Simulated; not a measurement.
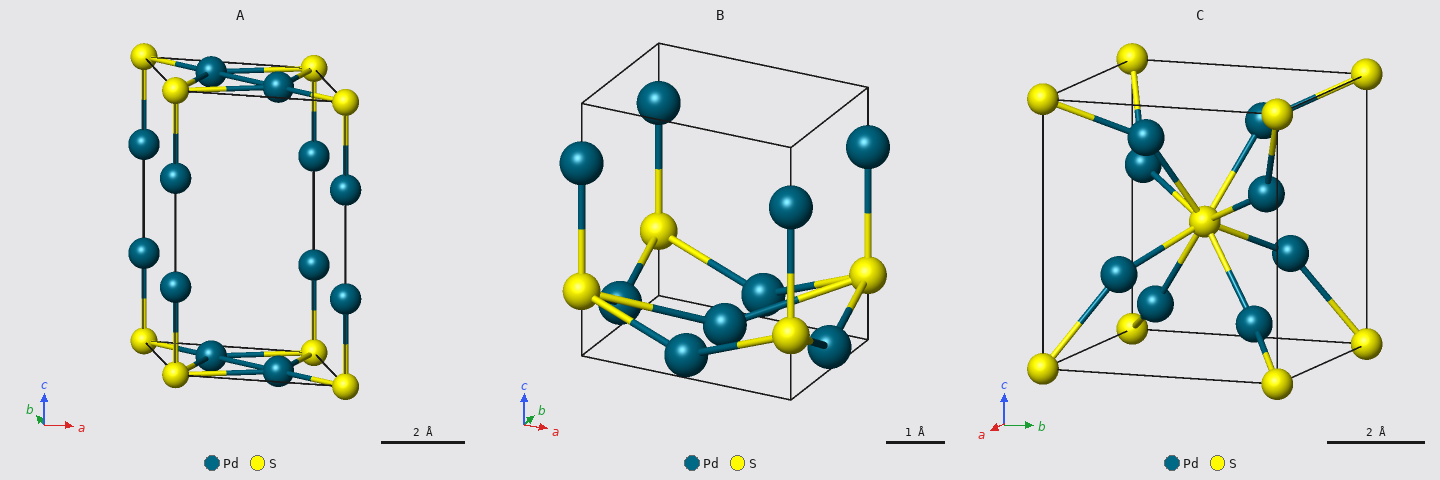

Three structures of Pd4S, each relaxed to rest (conventional cells in solid outline, small ones repeated, each panel with its own scale). Method: DFT PBE, scalar-relativistic, plane waves, PAW, without spin polarisation.

What are the structures shown?

A: 5 atoms a cell on a primitive hexagonal lattice, P6/mmm; B: 5 atoms a cell on a primitive hexagonal lattice, P6mm; C: 10 atoms a cell on a primitive tetragonal lattice, P-42_1c.

Which of these is lowest in energy, and how far above it do the others lie?

C, then B (+494 meV/atom) and A (+828 meV/atom), energies at zero smearing.

Collect the results in a table.

| panel | structure | E − E(lowest) (meV/atom) | volume (Å³/atom) | gap (eV) |
| --- | --- | --- | --- | --- |
| C | P-42_1c | 0 | 15.2 | metal |
| B | P6mm | 494 | 20.6 | metal |
| A | P6/mmm | 828 | 23.8 | metal |

Some of these may be structure types tried for this composition rather than known phases, and the most stable form need not be among them. Gaps are taken on the k-mesh, the band path or extra points of each run.

Wall times: PBE cell relaxation (2 runs, 5 atoms), 81 to 96 s each; PBE single point (10 atoms), 7.8 min. They ran on one thread of Intel Xeon at 2.7 GHz. Each time covers all that its run computed. The hosts were shared, and the program was a development build.
